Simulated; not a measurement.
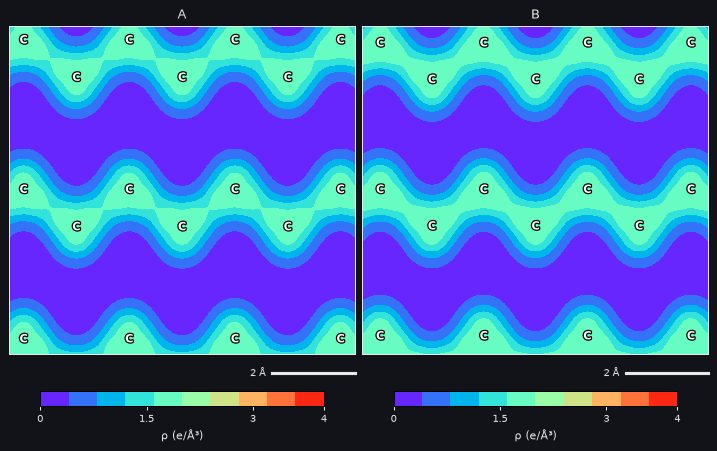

C. The valence pseudo-density of two cells that differ in size, on the (11̄0) plane of each (indices in the axes of the calculation cell), at one length scale and on one colour scale; one has 5.6 and the other 5.9 Å³ an atom.

All numbers below come from Kohn-Sham DFT of a periodic cell, B3LYP, built-in PAW.

The density is the valence pseudo-density of a PAW calculation; it isn't the true density close to the nuclei.

The larger cell:

```xyz
2
Lattice="0.0000 1.8068 1.8068 1.8068 0.0000 1.8068 1.8068 1.8068 0.0000" Properties=species:S:1:pos:R:3 pbc="T T T"
C     2.7103    2.7103    2.7103
C     1.8068    1.8068    1.8068
```

The smaller cell: a = 2.505 Å, b = 2.505 Å, c = 2.505 Å, α = 60.00°, β = 60.00°, γ = 60.00°.

**Which panel shows the smaller cell, and what does the compression change?**

Panel B is the smaller cell, by 6 % in volume. From the larger cell to the smaller, the shortest C–C contact goes from 1.56 to 1.53 Å, and the density at its midpoint from 1.6 to 1.7 e/Å³; the pressure goes from −16 to 10 GPa; the Kohn–Sham gap goes from 6.0 eV to 6.2 eV.

Run times: two timed runs behind this (B3LYP single point; inputs of 2 atoms) took 4.1 s of wall time each, on 2 threads of Arm Neoverse V1. Launch command: `dft run input.yaml --threads 2 --pin off --max-ram 5632MiB --backend cpu --events-out ev --progress --plain --runs-dir out`. The hosts were shared with other jobs. The program was a development build.
